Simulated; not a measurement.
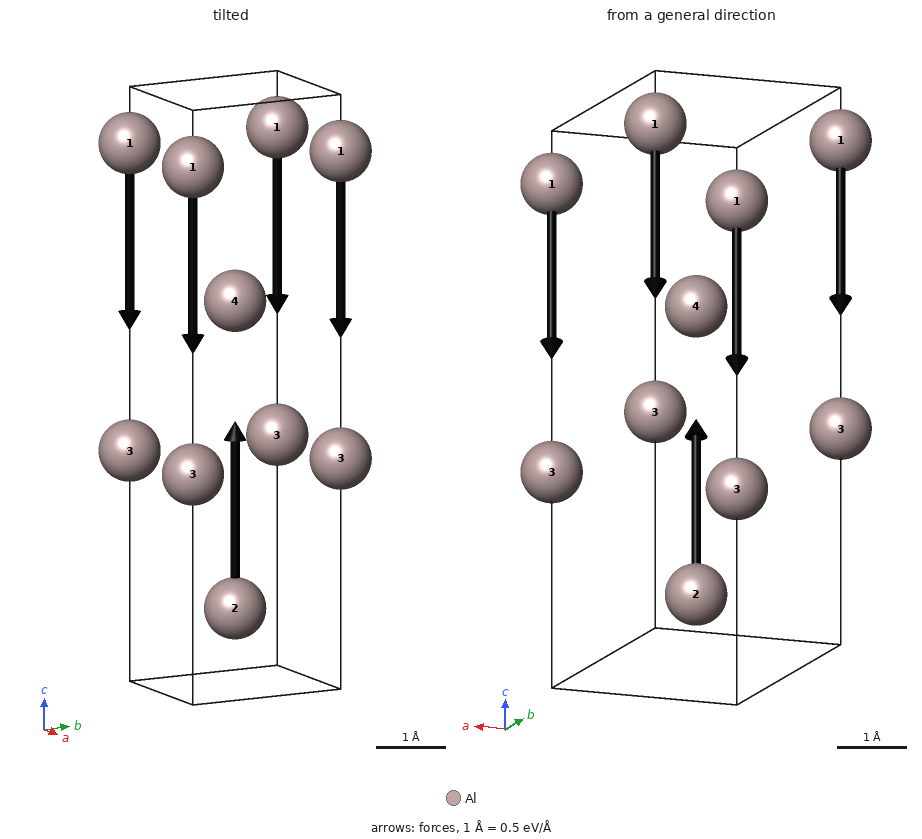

A spheres-only rendering, viewed slightly off an axis and from a general direction. Thin lines show the simulation cell, with boundary atoms drawn in all their periodic places. The arrows are the computed forces on the atoms.

System: Al. Computed with DFT PBEsol, scalar-relativistic, plane waves, PAW. Settings: wavefunction cutoff 420 eV, Brillouin-zone sampling on a 22×22×7 mesh, Gaussian smearing of 0.15 eV, no spin polarisation.

> Do the forces show a relaxed structure?

No. The atoms still feel forces of up to about 1.2 eV/Å, far above a usual threshold of 0.01 to 0.03 eV/Å.

> Which atom is furthest from force balance?

Al1 and Al2, about 1.2 eV/Å.

The model was built from a structure listed in the Materials Project. The cell was then strained or its atoms displaced on purpose. It was run through an electronic-structure code as a DFT input.

The PBEsol single point behind this (4 atoms in its input) took 4.5 s (wall time) on 2 threads of AMD EPYC 9R45 (Zen 5), with a peak memory of 0.78 GiB. The host was shared, so the time is rough. The program was a development build.
